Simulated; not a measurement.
**Run report: Fe₉Co₇, band-structure calculation (part 2 of 2)**

Fe₉Co₇ (Pm-3m, 16 atoms in the cell); DFT PBEsol, scalar-relativistic, plane waves, PAW, spin-polarised; cutoff 420 eV, 6×6×6 k-mesh, Gaussian smearing of 0.1 eV, collinear spins. The structure derives from a Materials Project entry.

Geometry of the input (Å; fractional positions):
```
5.6095  0.0000  0.0000
0.0000  5.6095  0.0000
0.0000  0.0000  5.6095
Fe 0.7500  0.7500  0.7500
Fe 0.2500  0.7500  0.7500
Fe 0.2500  0.2500  0.2500
Fe 0.7500  0.2500  0.7500
Fe 0.7500  0.7500  0.2500
Fe 0.7500  0.2500  0.2500
Fe 0.2500  0.2500  0.7500
Fe 0.2500  0.7500  0.2500
Fe 0.0000  0.0000  0.0000
Co 0.0000  0.5000  0.5000
Co 0.5000  0.0000  0.0000
Co 0.5000  0.5000  0.0000
Co 0.5000  0.0000  0.5000
Co 0.0000  0.0000  0.5000
Co 0.5000  0.5000  0.5000
Co 0.0000  0.5000  0.0000
```

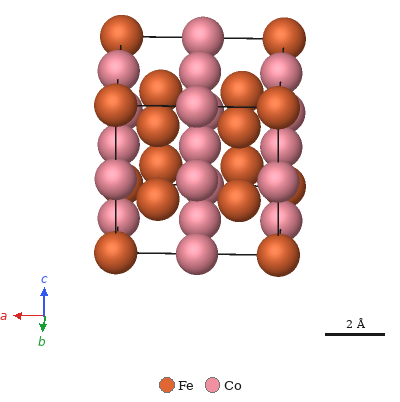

Figure 1. The input geometry (spheres-only view of the cell of the calculation, seen at an oblique angle). An atom can appear more than once, as a periodic image.

**Log, continued**
```
  k-point 1 ↑: bands = ["-77.0584", "-77.0503", "-77.0493", "-77.0491", "-77.0416", "-77.0414", "-77.0402", "-69.4474", "-69.4416", "-69.4407", "-69.4407", "-69.4353", "-69.4353", "-69.4344", "-69.4293", "-68.7128", "-40.4781", "-40.4781", "-40.4751", "-40.4747", "-40.4747", "-40.4717", "-40.4692", "-40.4692", "-40.4661", "-40.4315", "-40.4288", "-40.4288", "-40.4282", "-40.4249", "-40.4249", "-40.4219", "-40.4215", "-40.4215", "-40.4190", "-40.4162", "-40.4162", "-35.6722", "-35.6696", "-35.6581",
      "-35.6553", "-35.6553", "-35.6487", "-35.6487", "-35.6453", "-35.6435", "-35.6408", "-35.6408", "-35.6173", "-35.5967", "-35.5967", "-35.5940", "-35.5916", "-35.5886", "-35.5829", "-35.5790", "-35.5790", "-35.5528", "-35.5528", "-35.5495", "-35.5350", "-34.8829", "-34.8826", "-34.8826", "9.8836", "12.8258", "13.3501", "13.3704", "13.4191", "13.5269", "13.5269", "13.5839", "13.5900", "13.5906", "13.6717", "13.6717", "13.6735", "13.7200", "14.0750", "14.8391",
      "14.8864", "14.8987", "14.8987", "14.9266", "14.9266", "14.9854", "15.0086", "15.0088", "15.0088", "15.0964", "15.2990", "15.3254", "15.3254", "15.3716", "15.3934", "15.3934", "15.8598", "16.0121", "16.0121", "16.0479", "16.1718", "16.1718", "16.2200", "16.2496", "16.2496", "16.3141", "16.5135", "16.5304", "16.6224", "16.6224", "16.7768", "16.7768", "16.8905", "16.9394", "17.0378", "17.1480", "17.1640", "17.1640", "17.1706", "17.2097",
      "17.2104", "17.2641", "17.2671", "17.3487", "17.3487", "17.3873", "17.3996", "17.4242", "17.4655", "17.4655", "17.5114", "17.5504", "17.5604", "17.5931", "17.5940", "17.6038", "17.8172", "17.8172", "17.9981", "18.3056", "18.3056", "18.3644", "18.4683", "18.5445", "18.5739", "18.6608", "18.6608", "18.7317", "18.7317", "18.7558", "18.8852", "18.9539", "18.9728", "18.9728", "19.6663", "19.8858", "19.8858", "25.4275", "25.4275", "25.6303",
      "25.8161", "26.0080", "26.1373", "26.2520", "26.2520", "26.7113", "26.7717", "27.3738", "28.6418", "28.6418", "28.8152", "28.8152"]
  k-point 2 ↑: bands = ["-77.0583", "-77.0501", "-77.0494", "-77.0489", "-77.0418", "-77.0413", "-77.0406", "-69.4462", "-69.4427", "-69.4396", "-69.4396", "-69.4364", "-69.4364", "-69.4333", "-69.4304", "-68.7128", "-40.4771", "-40.4771", "-40.4750", "-40.4750", "-40.4698", "-40.4698", "-40.4661", "-40.4642", "-40.4590", "-40.4380", "-40.4373", "-40.4278", "-40.4278", "-40.4266", "-40.4254", "-40.4254", "-40.4223", "-40.4218", "-40.4218", "-40.4165", "-40.4165", "-35.6692", "-35.6611", "-35.6610",
      "-35.6530", "-35.6530", "-35.6492", "-35.6492", "-35.6475", "-35.6317", "-35.6312", "-35.6312", "-35.6155", "-35.6041", "-35.6041", "-35.6015", "-35.5928", "-35.5909", "-35.5897", "-35.5780", "-35.5780", "-35.5580", "-35.5580", "-35.5473", "-35.5392", "-34.8831", "-34.8824", "-34.8824", "10.3143", "11.8782", "13.4706", "13.4946", "13.6253", "13.6253", "13.6716", "13.6967", "13.7515", "13.7560", "13.7560", "13.7646", "13.7775", "13.8753", "14.1315", "14.4409",
      "14.5030", "14.7288", "14.8519", "14.8519", "14.8977", "14.8977", "15.1678", "15.1783", "15.1783", "15.2135", "15.3353", "15.3885", "15.3885", "15.4283", "15.7698", "15.7698", "15.8040", "15.8040", "15.8232", "15.8855", "16.0155", "16.0155", "16.1222", "16.1222", "16.1794", "16.3037", "16.3098", "16.4317", "16.4408", "16.4408", "16.6069", "16.7565", "16.7582", "16.8541", "16.8541", "16.9829", "16.9832", "16.9832", "17.0952", "17.1371",
      "17.1393", "17.1393", "17.2379", "17.2663", "17.2825", "17.2825", "17.3017", "17.4344", "17.4493", "17.5440", "17.5672", "17.5855", "17.5875", "17.7345", "17.7608", "17.7853", "17.8085", "17.8085", "17.8954", "18.0097", "18.0097", "18.2409", "18.4047", "18.4838", "18.4838", "18.5877", "18.5983", "18.6085", "18.8319", "18.8319", "18.9039", "18.9528", "19.0323", "19.0323", "21.1012", "21.1012", "21.2575", "23.8819", "23.8819", "25.3589",
      "25.7127", "25.8844", "26.2173", "26.3570", "27.2197", "27.3540", "27.4768", "27.4768", "29.4249", "29.4249", "30.6123", "30.6123"]
  k-point 19 ↓: bands = ["-74.8503", "-74.8349", "-74.8349", "-74.8349", "-74.8285", "-74.8285", "-74.8285", "-66.2535", "-66.2508", "-66.2508", "-66.2508", "-66.2508", "-66.2508", "-66.2508", "-66.2508", "-65.9057", "-38.3042", "-38.3042", "-38.3042", "-38.2921", "-38.2921", "-38.2921", "-38.2918", "-38.2918", "-38.2918", "-38.2894", "-38.2894", "-38.2894", "-38.2891", "-38.2891", "-38.2891", "-38.2854", "-38.2854", "-38.2850", "-38.2674", "-38.2674", "-38.2670", "-32.5475", "-32.5475", "-32.5475",
      "-32.5042", "-32.5042", "-32.5042", "-32.5034", "-32.5034", "-32.5034", "-32.5016", "-32.5016", "-32.5016", "-32.5016", "-32.5016", "-32.5014", "-32.5014", "-32.5014", "-32.5014", "-32.5014", "-32.4917", "-32.4914", "-32.4890", "-32.4890", "-32.4890", "-32.1145", "-32.1145", "-32.1145", "13.4326", "13.4384", "13.4384", "13.4384", "13.4680", "13.4680", "13.4680", "13.6904", "16.4773", "16.4773", "16.4795", "16.4795", "16.4795", "16.4817", "16.4817", "16.4817",
      "16.5166", "16.5166", "16.5166", "16.5262", "16.5262", "16.5262", "16.6796", "16.6796", "16.9266", "16.9327", "16.9327", "16.9327", "16.9563", "16.9563", "16.9563", "16.9751", "17.0251", "17.0251", "17.0267", "17.0267", "17.0267", "17.0373", "17.0373", "17.0373", "17.0403", "17.0403", "17.0403", "17.1194", "17.1194", "17.4716", "17.4716", "17.4716", "19.8646", "19.8646", "19.8662", "19.8662", "19.8662", "19.8664", "19.8664", "19.8664",
      "19.8732", "19.8732", "19.8732", "19.8777", "19.8777", "19.8777", "20.0973", "20.0973", "20.0993", "20.0993", "20.1049", "20.1049", "20.1049", "20.1076", "20.1076", "20.1076", "20.1124", "20.1124", "20.1124", "20.2659", "20.2659", "20.2659", "20.4605", "20.4698", "20.4821", "20.4821", "20.4821", "20.6470", "20.6470", "20.8617", "20.8617", "20.8617", "26.6036", "26.6036", "26.6044", "26.6044", "26.6044", "26.6049", "26.6049", "26.6049",
      "26.7332", "26.7332", "26.7332", "26.7915", "26.7915", "26.7915", "26.8244", "26.8244", "28.7432", "28.7742", "28.7742", "28.7742"]
--- Löwdin populations: 16 sites ---
  site symbol       q [e]    m [muB]
     0     Fe     15.7501     2.8007
     1     Fe     15.7501     2.8007
     2     Fe     15.7501     2.8007
     3     Fe     15.7501     2.8007
     4     Fe     15.7501     2.8007
     5     Fe     15.7501     2.8007
     6     Fe     15.7501     2.8007
     7     Fe     15.7501     2.8007
     8     Fe     15.8529     2.4839
     9     Co     16.7629     1.8030
    10     Co     16.7516     1.8109
    11     Co     16.7629     1.8030
    12     Co     16.7629     1.8030
    13     Co     16.7516     1.8109
    14     Co     16.7679     1.8091
    15     Co     16.7516     1.8109
  spilling = 0.014581 (of n_electrons = 263.000000)
```

**File populations.tsv**
```
# site	symbol	l	j	q_up	q_dn
# orbitals = lowdin
# n_electrons = 263.000000
# spilling = 0.014581
0	Fe	0_3S	-	0.992994	0.993437
0	Fe	0_4S	-	0.472623	0.485321
0	Fe	1_3P	-	2.998619	2.998237
0	Fe	2_3D	-	4.811180	1.997674
1	Fe	0_3S	-	0.992994	0.993437
1	Fe	0_4S	-	0.472623	0.485321
1	Fe	1_3P	-	2.998619	2.998237
1	Fe	2_3D	-	4.811180	1.997674
2	Fe	0_3S	-	0.992994	0.993437
2	Fe	0_4S	-	0.472623	0.485321
2	Fe	1_3P	-	2.998619	2.998237
2	Fe	2_3D	-	4.811180	1.997674
3	Fe	0_3S	-	0.992994	0.993437
3	Fe	0_4S	-	0.472623	0.485321
3	Fe	1_3P	-	2.998619	2.998237
3	Fe	2_3D	-	4.811180	1.997674
4	Fe	0_3S	-	0.992994	0.993437
4	Fe	0_4S	-	0.472623	0.485321
4	Fe	1_3P	-	2.998619	2.998237
4	Fe	2_3D	-	4.811180	1.997674
5	Fe	0_3S	-	0.992994	0.993437
5	Fe	0_4S	-	0.472623	0.485321
5	Fe	1_3P	-	2.998619	2.998237
5	Fe	2_3D	-	4.811180	1.997674
6	Fe	0_3S	-	0.992994	0.993437
6	Fe	0_4S	-	0.472623	0.485321
6	Fe	1_3P	-	2.998619	2.998237
6	Fe	2_3D	-	4.811180	1.997674
7	Fe	0_3S	-	0.992994	0.993437
7	Fe	0_4S	-	0.472623	0.485321
7	Fe	1_3P	-	2.998619	2.998237
7	Fe	2_3D	-	4.811180	1.997674
8	Fe	0_3S	-	0.992560	0.992666
8	Fe	0_4S	-	0.461865	0.474537
8	Fe	1_3P	-	2.998457	2.997268
8	Fe	2_3D	-	4.715513	2.220062
9	Co	0_3S	-	0.993147	0.993176
9	Co	0_4S	-	0.470486	0.489270
9	Co	1_3P	-	2.998805	2.997974
9	Co	2_3D	-	4.820519	2.999564
10	Co	0_3S	-	0.993124	0.993132
10	Co	0_4S	-	0.467342	0.489375
10	Co	1_3P	-	2.998809	2.998036
10	Co	2_3D	-	4.821994	2.989820
11	Co	0_3S	-	0.993147	0.993176
11	Co	0_4S	-	0.470486	0.489270
11	Co	1_3P	-	2.998805	2.997974
11	Co	2_3D	-	4.820519	2.999564
12	Co	0_3S	-	0.993147	0.993176
12	Co	0_4S	-	0.470486	0.489270
12	Co	1_3P	-	2.998805	2.997974
12	Co	2_3D	-	4.820519	2.999564
13	Co	0_3S	-	0.993124	0.993132
13	Co	0_4S	-	0.467342	0.489375
13	Co	1_3P	-	2.998809	2.998036
13	Co	2_3D	-	4.821994	2.989820
14	Co	0_3S	-	0.993146	0.993179
14	Co	0_4S	-	0.477920	0.490558
14	Co	1_3P	-	2.998774	2.998019
14	Co	2_3D	-	4.818680	2.997663
15	Co	0_3S	-	0.993124	0.993132
15	Co	0_4S	-	0.467342	0.489375
15	Co	1_3P	-	2.998809	2.998036
15	Co	2_3D	-	4.821994	2.989820
```

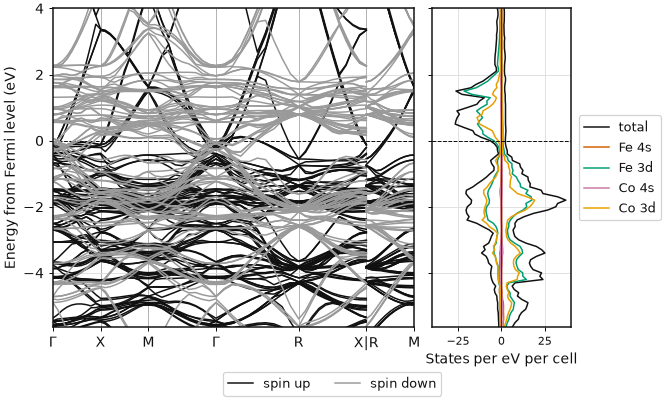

Figure 2. Band structure along Γ–X–M–Γ–R–X|R–M and density of states (projected on Löwdin-orthogonalised atomic shells), with energies from the Fermi level. Bands cross the Fermi level: a metal at this level of theory.

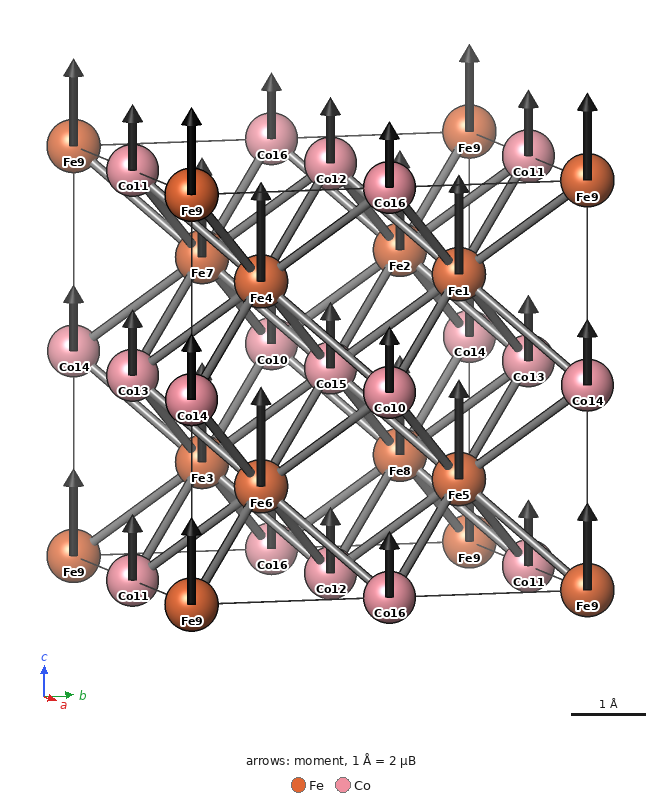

Figure 3. Magnetic moments of the sites as black arrows (ball-and-stick view of the cell of the calculation, seen slightly off an axis; atoms are numbered from 1 in the order of the input); small moments hardly show. The run is collinear, so the axis drawn is arbitrary. Site moments: Fe1, Fe2, Fe3, Fe4, Fe5, Fe6 and 2 more (2.73 μB); Fe9 (2.41 μB); Co11, Co14, Co15, Co16 (1.82 μB); Co10, Co12, Co13 (1.81 μB). They are counted near the atoms and needn't add up to the moment of the cell.

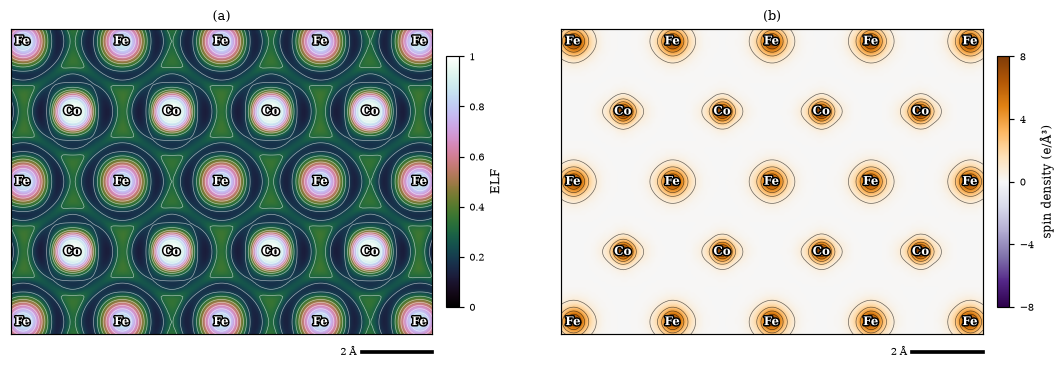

Figure 4. (a) electron localisation function; (b) spin density (up minus down) on the (110) plane of the conventional cell. The section cuts through Fe and Co sites. Fe–Co (2.43 Å): the ELF is about 0.25 at the midpoint (no shared electron pair). The strong features right at Fe and Co lie inside the PAW spheres (semicore, d or f shells) and say nothing about bonding. The cell of the calculation (16 atoms) carries 36.5 μB net. In a PAW calculation such maps are meaningful between the atoms, not at the nuclei.

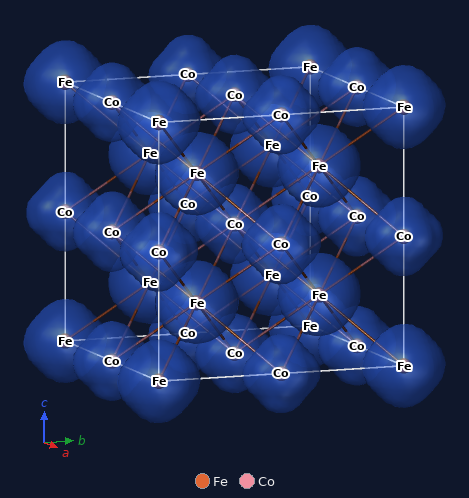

Figure 5. Isosurfaces of the magnetisation density (up minus down) at +0.15 (blue) and −0.15 e/Å³ (red), seen slightly off an axis. Sticks mark near contacts. The outline is the cell set on symmetry axes. The cell of the calculation (16 atoms) carries 36.5 μB net. Only one sign reaches the isovalue.

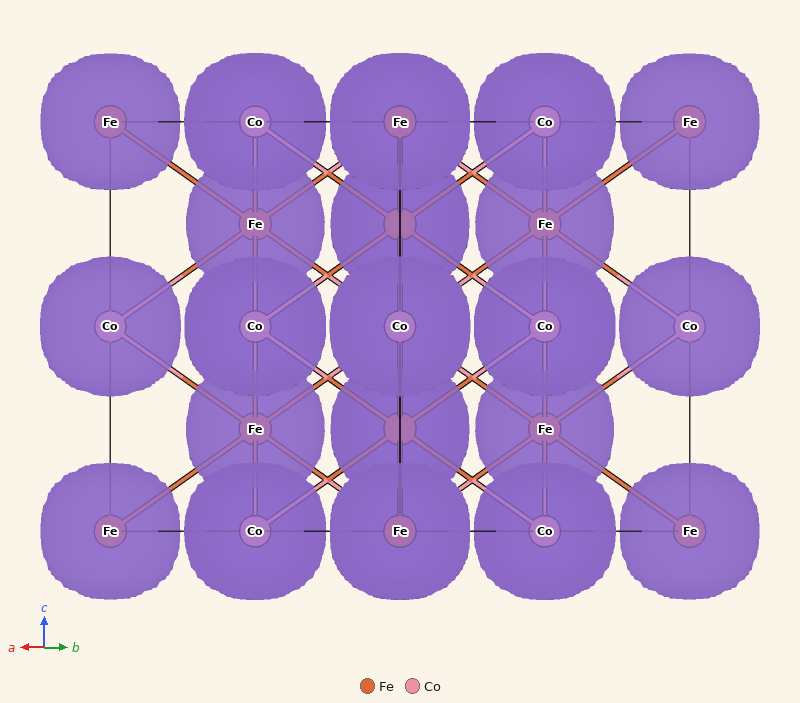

Figure 6. Isosurface of the valence pseudo-density at 0.5 e/Å³ (purple), seen along [110]. Sticks mark near contacts. The outline is the cell set on symmetry axes. At this value the density breaks into separate islands; it holds about 85 % of the electrons treated as valence (semicore included). It is pinched off along the Fe–Co (2.43 Å) and Fe–Fe (2.43 Å) contacts. On the grid the lowest density along these lines, outside the cores, is 0.37 e/Å³ (Fe–Co, 2.43 Å) and 0.37 e/Å³ (Fe–Fe, 2.43 Å).

**Summary**

- outcome: converged
- space group (tolerance 0.01 Å): Pm-3m (221)
- electrons treated: 263
- free energy: −75691.1075 eV
- Fermi energy: 19.082 eV
- gap on the k-point mesh: none (metallic)
- net moment of the cell: 36.50 μB
- integrated absolute moment: 38.09 μB
- pressure: −0.04 GPa
- largest force (length of the vector): under 0.001 eV/Å
- wall time: 47 s (CPU time 3 min)
- peak memory: 2.2 GiB

**Remarks**

Notes on the run: no lower state was ruled out.

Hardware: 4 threads of Intel Xeon 6975P-C (Granite Rapids). The host was shared with other jobs. The program was a development build.
